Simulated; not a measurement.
Consider Ti.

```cif
data_structure
_symmetry_space_group_name_H-M 'P 1'
_symmetry_Int_Tables_number 1
_cell_length_a 3.2102
_cell_length_b 4.5400
_cell_length_c 10.5799
_cell_angle_alpha 90.000
_cell_angle_beta 90.000
_cell_angle_gamma 90.000
_cell_volume 154.19
loop_
_atom_site_label
_atom_site_type_symbol
_atom_site_fract_x
_atom_site_fract_y
_atom_site_fract_z
_atom_site_occupancy
Ti1 Ti 0.50000 0.25000 0.82183 1
Ti2 Ti 0.00000 0.75000 0.82183 1
Ti3 Ti 0.50000 0.75000 0.17817 1
Ti4 Ti 0.00000 0.25000 0.17817 1
Ti5 Ti 0.50000 0.25000 0.39272 1
Ti6 Ti 0.00000 0.75000 0.39272 1
Ti7 Ti 0.50000 0.75000 0.60728 1
Ti8 Ti 0.00000 0.25000 0.60728 1
```

Space group Cmme; not relaxed (largest force 0.5 eV/Å); computed pressure about −6 GPa in this cell; computed without spin polarisation.

Level of theory: DFT PBEsol, scalar-relativistic, plane waves, PAW.

Question: What will maps of the valence pseudo-density and electron localisation function show?

Answer: Ti–Ti (2.78 Å): ρ at the midpoint is about 0.21 e/Å³; the ELF is about 0.20 at the midpoint; no shared electron pair shows on this line.

Question: Does the calculation give a band gap?

Answer: It has no gap at the Fermi level in this calculation.

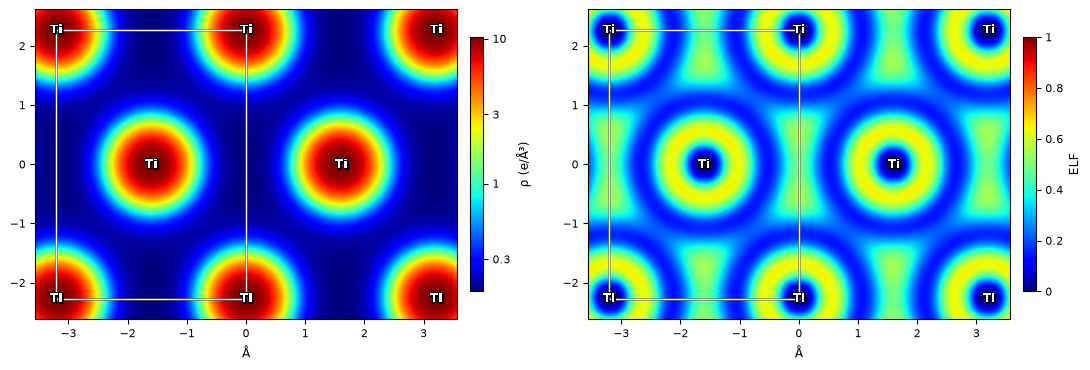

Computed valence pseudo-density and electron localisation function on the (001) plane of the conventional cell, in this order. 

In a PAW calculation such maps are meaningful between the atoms, not at the nuclei.

The PBEsol single point behind this (4 atoms in its input) took 48 s of wall time on 2 threads of Arm Neoverse V1, with a peak memory of 0.99 GiB. Command: `dft run input.yaml --threads 2 --pin off --max-ram 5120MiB --backend cpu --events-out ev --progress --plain --runs-dir out`. The host was shared, and the program was a development build.
